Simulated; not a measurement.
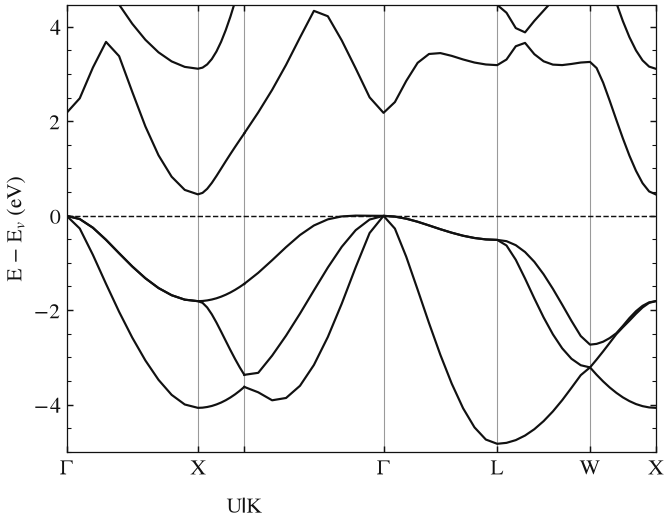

Band structure. Energies are counted from the top of the valence band.

Q: Which of these calculations gave it?
A. NaBi, space group P4/mmm (No. 123), 2 atoms in the cell (a = 3.405 Å, c = 4.867 Å (tetragonal axes)); PBE
B. Cs2CdCl4, space group I4/mmm, 7 atoms in the primitive cell (a = 5.260 Å, c = 16.880 Å (tetragonal axes)); r2SCAN
C. wurtzite InP, space group P6_3mc, 4 atoms in the cell (a = 4.168 Å, c = 6.840 Å (hexagonal axes)); r2SCANh
D. rocksalt MgTe, space group Fm-3m, 2 atoms in the primitive cell, relaxed with r2SCAN (cubic a = 5.951 Å); PBE

A: D. The material is gapped. The gap along this path is 0.45 eV and indirect, from the valence-band top between K and Γ to the conduction-band bottom at X; the smallest direct gap is 2.18 eV, at Γ. At Γ the top valence band lies only 0.01 eV lower. The top valence band spans 2.7 eV and the lowest conduction band 3.9 eV. The direct gaps are 3.70 eV at L, 2.26 eV at X and 5.98 eV at W. A face-centred cubic lattice: the path Γ–X–U|K–Γ–L–W–X runs through the special points of its Brillouin zone.

Level of theory: PBE, built-in PAW set, no spin polarisation, no spin-orbit coupling, 8×8×8 k mesh, 420 eV cutoff, Fermi-Dirac smearing of 0.02 eV.

Spin-orbit coupling is left out, which matters for Te. LDA, GGA and most meta-GGA functionals understate gaps. The usual form of MgTe is wurtzite or NiAs-type.

Wall times: PBE band structure (2 runs, 2 atoms), 2.5 to 3.1 s each on 2 threads; r2SCAN band structure (7 atoms), 58 s on 4 threads; r2SCANh band structure (4 atoms), 6.6 min on 2 threads. They ran on various Arm Neoverse and Intel Xeon processors. This isn't a like-for-like benchmark. The hosts were shared, so the times are rough. The program was a development build.
